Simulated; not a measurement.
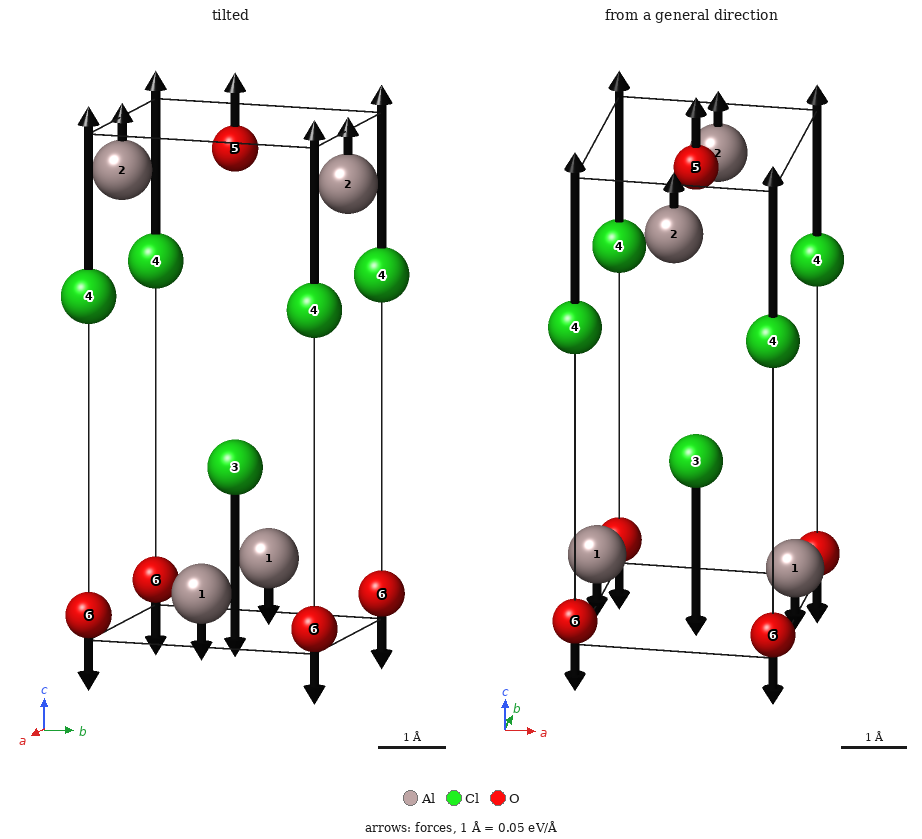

We look at a spheres-only model of the crystal slightly off an axis and from a general direction. The lines enclose the simulation cell; boundary atoms appear with their images. The arrows are the computed forces on the atoms.

System: AlClO. Method used: DFT, HSE06, plane waves, PAW. It ran with a basis cut at 420 eV, 6×4×2 k-mesh, no spin polarisation.

Is the structure at rest?

No. The atoms still feel forces of up to about 0.13 eV/Å, above a usual threshold of 0.01 to 0.03 eV/Å.

Identify the atom with the maximum force.

Cl3 and Cl4, about 0.13 eV/Å.

How big are the forces on each element on average?

Mean magnitudes: about Al 0.03 eV/Å, Cl 0.13 eV/Å, O 0.042 eV/Å.

Origin of the cell: a structure as deposited in the Crystallography Open Database. Earlier steps of the study may have refined or changed the cell and positions. The program was used for an electronic-structure calculation on it.

Run time: the HSE06 single point behind this (6 atoms in its input) took 22 s of wall time on one NVIDIA H100 GPU, with 2 threads of AMD EPYC 7R13 (Zen 3). The host was shared, and the program was a development build.
